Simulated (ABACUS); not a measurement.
# Electronic-structure run of LiF (part 2 of 2)

LiF (Fm-3m, 2 atoms in the cell); Kohn-Sham DFT of a periodic cell, LDA, PseudoDojo NC SR 0.4.1 LDA stringent, no spin polarisation (ABACUS 3.10.1); cutoff 1360.57 eV, 10×10×10 k-mesh, fermi-dirac of 0.05 eV. The structure derives from an entry of the Crystallography Open Database.

Geometry of the input (Å; fractional positions):
```
0.0000  2.0140  2.0140
2.0140  0.0000  2.0140
2.0140  2.0140  0.0000
F  0.5000  0.5000  0.5000
Li 0.0000  0.0000  0.0000
```

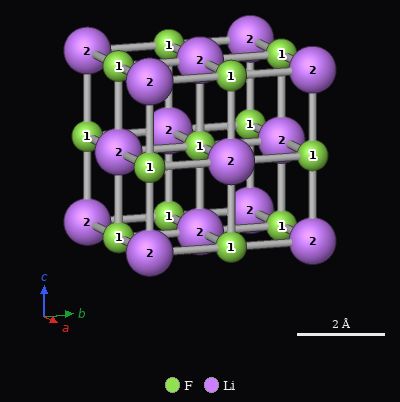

*The structure as given in the input (ball-and-stick view of the cell 4 times as large as that of the calculation, set on its symmetry axes, seen slightly off an axis; atoms are numbered from 1 in the order of the input).*

### Output, continued
```
 SETUP SEARCHING RADIUS FOR PROGRAM TO SEARCH ADJACENT ATOMS
                  longest orb rcut (Bohr) = 8
   longest nonlocal projector rcut (Bohr) = 1.62
                     search radius (Bohr) = 19.2
              searching radius is (Bohr)) = 19.2
         searching radius unit is (Bohr)) = 1.89
                         PeriodicBoundary = 1
                        Radius(unit:lat0) = 10.2
                                   glayer = [ 6, 6, 6 ]
                             glayer_minus = [ 5, 5, 5 ]

Find the coordinate range of the input atom(unit:lat0).
                                  min_tau = [ -20.1, -20.1, -20.1 ]
                                  max_tau = [ 22.2, 22.2, 22.2 ]
                                BoxNumber = [ 11, 11, 11 ]

 SETUP EXTENDED REAL SPACE GRID FOR GRID INTEGRATION
                          real space grid = [ 36, 36, 36 ]
                 big cell numbers in grid = [ 12, 12, 12 ]
             meshcell numbers in big cell = [ 3, 3, 3 ]
                        extended fft grid = [ 22, 22, 22 ]
                dimension of extened grid = [ 57, 57, 57 ]
                            UnitCellTotal = 125
              Atom number in sub-FFT-grid = 2
    Local orbitals number in sub-FFT-grid = 19
                                ParaV.nnr = 12246
                                 init_chg = atomic

 LCAO ALGORITHM --------------- ION=   1  ELEC=   1--------------------------------

 Density error is 0.088201938537
----------------------------------------------------------
     Energy           Rydberg                 eV
----------------------------------------------------------
 E_KohnSham     -63.8057817777       -868.1221975212
 E_Harris       -62.0720054456       -844.5329603472
 E_Fermi        0.2996161041         4.0764862286
----------------------------------------------------------

 LCAO ALGORITHM --------------- ION=   1  ELEC=   2--------------------------------

 Density error is 0.0481904118291
----------------------------------------------------------
     Energy           Rydberg                 eV
----------------------------------------------------------
 E_KohnSham     -63.8377415303       -868.5570322633
 E_Harris       -64.9448282840       -883.6197202945
 E_Fermi        0.3007995352         4.0925876346
----------------------------------------------------------

 LCAO ALGORITHM --------------- ION=   1  ELEC=   3--------------------------------

 Density error is 0.0140551876509
----------------------------------------------------------
     Energy           Rydberg                 eV
----------------------------------------------------------
 E_KohnSham     -63.8439383575       -868.6413444234
 E_Harris       -63.9296741804       -869.8078401363
 E_Fermi        0.2885461106         3.9258712404
----------------------------------------------------------

 LCAO ALGORITHM --------------- ION=   1  ELEC=   4--------------------------------

 Density error is 0.000952982563559
----------------------------------------------------------
     Energy           Rydberg                 eV
----------------------------------------------------------
 E_KohnSham     -63.8440005752       -868.6421909375
 E_Harris       -63.8614984146       -868.8802612562
 E_Fermi        0.2819123497         3.8356142922
----------------------------------------------------------

 LCAO ALGORITHM --------------- ION=   1  ELEC=   5--------------------------------

 Density error is 0.000308797023778
----------------------------------------------------------
     Energy           Rydberg                 eV
----------------------------------------------------------
 E_KohnSham     -63.8440035356       -868.6422312165
 E_Harris       -63.8385806569       -868.5684491661
 E_Fermi        0.2824086690         3.8423670632
----------------------------------------------------------

 LCAO ALGORITHM --------------- ION=   1  ELEC=   6--------------------------------

 Density error is 3.37647136541e-05
----------------------------------------------------------
     Energy           Rydberg                 eV
----------------------------------------------------------
 E_KohnSham     -63.8440037445       -868.6422340590
 E_Harris       -63.8446653856       -868.6512361480
 E_Fermi        0.2823191999         3.8411497737
----------------------------------------------------------

 LCAO ALGORITHM --------------- ION=   1  ELEC=   7--------------------------------

 Density error is 2.7271736834e-07
----------------------------------------------------------
     Energy           Rydberg                 eV
----------------------------------------------------------
 E_KohnSham     -63.8440037471       -868.6422340936
 E_Harris       -63.8439987156       -868.6421656364
 E_Fermi        0.2823236293         3.8412100392
----------------------------------------------------------

 LCAO ALGORITHM --------------- ION=   1  ELEC=   8--------------------------------

 Density error is 8.99293931538e-08
----------------------------------------------------------
     Energy           Rydberg                 eV
----------------------------------------------------------
 E_KohnSham     -63.8440037471       -868.6422340936
 E_KS(sigma->0) -63.8440037471       -868.6422340936
 E_Harris       -63.8440021099       -868.6422118187
 E_band         -8.7453885926        -118.9871160837
 E_one_elec     -25.3654762854       -345.1150099656
 E_Hartree      16.6886400205        227.0605961495
 E_xc           -14.2188908446       -193.4579347272
 E_Ewald        -40.9482766375       -557.1298855503
 E_entropy(-TS) 0.0000000000         0.0000000000
 E_descf        0.0000000000         0.0000000000
 E_exx          0.0000000000         0.0000000000
 E_Fermi        0.2823235148         3.8412084813
----------------------------------------------------------

 charge density convergence is achieved
 final etot is -868.64223409 eV
 EFERMI = 3.8412084813 eV
The vacuum level is 3.6532461862 eV

 STATE ENERGY(eV) AND OCCUPATIONS    NSPIN == 1
 1/47 kpoint (Cartesian) = 0.0000 0.0000 0.0000 (458 pws)
       1       -39.1719     0.00200000
       2       -18.9525     0.00200000
       3       0.564683     0.00200000
       4       0.564683     0.00200000
       5       0.564683     0.00200000
       6        9.52362    8.79541e-53
       7        24.6377        0.00000
       8        24.6377        0.00000
       9        24.6377        0.00000
      10        29.4437        0.00000
      11        29.4437        0.00000
      12        29.4437        0.00000
      13        36.5406        0.00000
      14        36.5406        0.00000
      15        55.5044        0.00000

 2/47 kpoint (Cartesian) = 0.024826 0.024826 0.024826 (471 pws)
       1       -39.1650      0.0160000
       2       -18.9127      0.0160000
       3       0.270149      0.0160000
       4       0.542906      0.0160000
       5       0.542906      0.0160000
       6        9.81388    2.11896e-54
       7        22.8808        0.00000
       8        23.5885        0.00000
       9        23.5885        0.00000
      10        30.5764        0.00000
      11        30.5764        0.00000
      12        31.4615        0.00000
      13        37.8042        0.00000
      14        37.8042        0.00000
      15        52.2240        0.00000

 3/47 kpoint (Cartesian) = 0.049652 0.049652 0.049652 (470 pws)
       1       -39.1476      0.0160000
       2       -18.8058      0.0160000
       3      -0.434470      0.0160000
       4       0.487350      0.0160000
       5       0.487350      0.0160000
       6        10.4374    8.12795e-60
       7        20.3353        0.00000
       8        21.8369        0.00000
       9        21.8369        0.00000
      10        32.9540        0.00000
      11        32.9540        0.00000
      12        34.6879        0.00000
      13        40.8358        0.00000
      14        40.8358        0.00000
      15        49.1741        0.00000

 4/47 kpoint (Cartesian) = 0.074479 0.074479 0.074479 (470 pws)
       1       -39.1263      0.0160000
       2       -18.6677      0.0160000
       3       -1.21422      0.0160000
       4       0.421428      0.0160000
       5       0.421428      0.0160000
       6        10.9232    4.90244e-64
       7        18.6256        0.00000
       8        20.3804        0.00000
       9        20.3804        0.00000
      10        36.0677        0.00000
      11        36.0677        0.00000
      12        37.8449        0.00000
      13        43.7370        0.00000
      14        43.7370        0.00000
      15        48.3170        0.00000

 5/47 kpoint (Cartesian) = 0.099305 0.099305 0.099305 (473 pws)
       1       -39.1094      0.0160000
       2       -18.5502      0.0160000
       3       -1.79812      0.0160000
       4       0.370160      0.0160000
       5       0.370160      0.0160000
       6        11.0457    4.23140e-65
       7        17.8676        0.00000
       8        19.4614        0.00000
       9        19.4614        0.00000
      10        39.5588        0.00000
      11        39.5588        0.00000
      12        40.1786        0.00000
      13        44.4770        0.00000
      14        44.4770        0.00000
      15        51.3265        0.00000

 6/47 kpoint (Cartesian) = 0.12413 0.12413 0.12413 (483 pws)
       1       -39.1032     0.00800000
       2       -18.5033     0.00800000
       3       -2.01466     0.00800000
       4       0.351036     0.00800000
       5       0.351036     0.00800000
       6        11.0322    2.77133e-65
       7        17.6284        0.00000
       8        19.1494        0.00000
       9        19.1494        0.00000
      10        41.1765        0.00000
      11        42.3088        0.00000
      12        42.3088        0.00000
      13        43.1425        0.00000
      14        43.1425        0.00000
      15        54.5161        0.00000

[... levels at 41 further k points ...]

 correction force for each atom along direction 1 is -1.43519e-14
 correction force for each atom along direction 2 is -1.65491e-14
 correction force for each atom along direction 3 is -4.26981e-14
------------------------------------------------------------------------------------------
 TOTAL-FORCE (eV/Angstrom)
------------------------------------------------------------------------------------------
                        F1         0.0000000000         0.0000000000         0.0000000000
                       Li1         0.0000000000         0.0000000000         0.0000000000
------------------------------------------------------------------------------------------

----------------------------------------------------------------
 TOTAL-STRESS (KBAR)
----------------------------------------------------------------
       -60.9978274319        -0.0000000000        -0.0000000000
         0.0000000000       -60.9978274319         0.0000000000
         0.0000000000        -0.0000000000       -60.9978274319
----------------------------------------------------------------
 TOTAL-PRESSURE: -60.997827 KBAR

 --------------------------------------------
 !FINAL_ETOT_IS -868.6422340935564534 eV
 --------------------------------------------
```

### File mulliken.txt
```
 0
CALCULATE THE MULLIkEN ANALYSIS FOR EACH ATOM
 Total charge:	10
Decomposed Mulliken populations
0                              Zeta of F              Spin 1
s                                      0              2.0204
s                                      1             -0.0367
SUM OVER M+Zeta                                       1.9837

pz                                     0              1.8392
px                                     0              1.8548
py                                     0              1.9423
SUM OVER M                                            5.6363
pz                                     1              0.0087
px                                     1              0.0022
py                                     1             -0.0045
SUM OVER M                                            0.0064
SUM OVER M+Zeta                                       5.6427

dz^2                                   0              0.0006
dxz                                    0             -0.0001
dyz                                    0              0.0002
dx^2-y^2                               0             -0.0001
dxy                                    0              0.0011
SUM OVER M                                            0.0017
SUM OVER M+Zeta                                       0.0017

SUM OVER M+Zeta+L                                     7.6282

Total Charge on atom:                  F              7.6282


1                             Zeta of Li              Spin 1
s                                      0              1.9828
s                                      1              0.0860
s                                      2             -0.0174
SUM OVER M+Zeta                                       2.0514

pz                                     0              0.1356
px                                     0              0.1376
py                                     0              0.0472
SUM OVER M                                            0.3204
SUM OVER M+Zeta                                       0.3204

SUM OVER M+Zeta+L                                     2.3718

Total Charge on atom:                 Li              2.3718
```

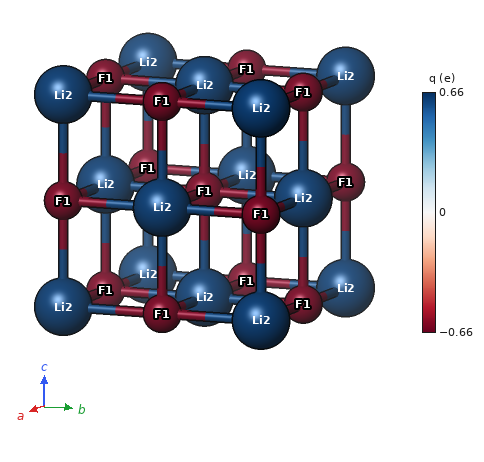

*Mulliken charges, as the colour of each atom (ball-and-stick view of the cell 4 times as large as that of the calculation, set on its symmetry axes, seen slightly off an axis; atoms are numbered from 1 in the order of the input).*

By element: F −0.63 and Li +0.63 e.

### Results in brief

```json
{"quantity": "outcome", "value": "converged"}
{"quantity": "space group (tolerance 0.01 Å)", "value": "Fm-3m (225)"}
{"quantity": "electrons treated", "value": "10"}
{"quantity": "free energy", "value": "−868.6422 eV"}
{"quantity": "Fermi energy of the self-consistent step", "value": "3.841 eV"}
{"quantity": "gap on the k-point mesh", "value": "8.95 eV"}
{"quantity": "pressure", "value": "−6.10 GPa"}
{"quantity": "largest force (length of the vector)", "value": "under 0.001 eV/Å"}
{"quantity": "wall time", "value": "3.6 s (CPU time 13 s)"}
{"quantity": "peak memory", "value": "0.36 GiB"}
```

### Notes

Points of doubt noted for this run: home made orbitals. The cell is under a tension of 6.1 GPa at this level, so it is not at its volume of zero pressure.

Hardware used: 4 MPI ranks of Intel Xeon Platinum 8488C (Sapphire Rapids). The host was shared with other jobs.
